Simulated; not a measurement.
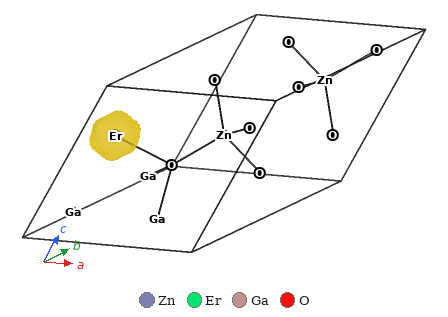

The picture shows: ErZn2Ga3O8 (cell with a defect). Isosurface of the spin density at +0.3 e/Å³ (yellow), seen at an oblique angle. Sticks mark near contacts.

The SCF solution may not be the lowest one; Hubbard U of 3 eV on Er f only; spin-polarised.

All numbers below come from DFT PBEsol+U, scalar-relativistic, plane waves, PAW.

Core electrons are frozen (PAW), and the valence fields are smoothed inside the atomic spheres.

```xyz
14
Lattice="4.1699 -4.1699 0.0000 0.0000 -4.1699 -4.1699 4.1699 0.0000 -4.1699" Properties=species:S:1:pos:R:3 pbc="T T T"
Zn    4.1429   -4.1968   -4.1429
Zn    6.2818   -6.2278   -6.2818
Er    3.1274   -1.0425   -3.1274
Ga    3.1274   -3.1274   -1.0425
Ga    1.0425   -1.0425   -1.0425
Ga    1.0425   -3.1274   -3.1274
O     5.2605   -5.0783   -7.4313
O     5.2814   -3.0583   -5.2814
O     2.9934   -5.3463   -5.1641
O     2.9934   -3.1756   -2.9934
O     7.4313   -5.0783   -5.2605
O     7.4313   -7.2490   -7.4313
O     5.1641   -5.3463   -2.9934
O     5.1432   -7.3664   -5.1432
```

Question: Which atoms carry the moments, and with what signs?

Answer: The largest spin moments sit on Er: +2.9 μB in one cell of 14 atoms: a single local moment. The cell of the calculation (14 atoms) carries 3.0 μB of net spin moment.

The PBEsol+U relaxation behind this (14 atoms in its input) needed 8.5 s on 8 threads of Arm Neoverse V2, with a peak memory of 0.77 GiB. Launch command: `dft run input.yaml --threads 8 --pin off --max-ram 16384MiB --backend cpu --events-out ev --progress --plain --runs-dir out`. The host was shared, so the time is rough. The program was a development build.
